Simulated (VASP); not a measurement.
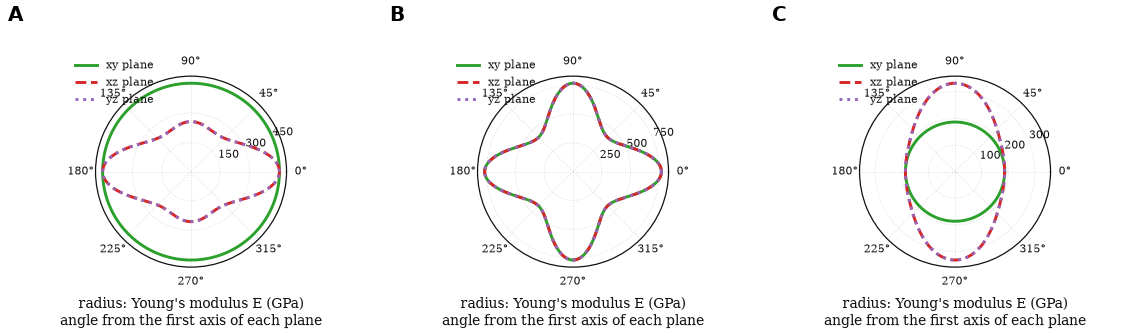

Each panel shows the Young's modulus as a function of direction in the xy, xz and yz planes for one of these solids: MgB₂, P6/mmm (No. 191), 9.2 Å³/atom; Si, P6/mmm (No. 191), 14.5 Å³/atom; TaC, Fm-3m (No. 225), 10.8 Å³/atom.

Computed with VASP 6.6.1: plane-wave DFT, no spin polarisation; elastic constants in Voigt order on the axes of the given cell. Level: LDA.

> Match the panels to the solids.

A is MgB₂ (E along x, y, z: 453, 453, 256 GPa); B is TaC (E along x, y, z: 766, 766, 766 GPa); C is Si (E along x, y, z: 186, 186, 332 GPa).

Time and hardware: 3 timed runs behind this (LDA elastic-constant) took 49 s to 6.3 min of wall time each, on one MPI rank of AMD EPYC 7R43 (Zen 3) or Intel Xeon Platinum 8488C (Sapphire Rapids). Shared hosts.
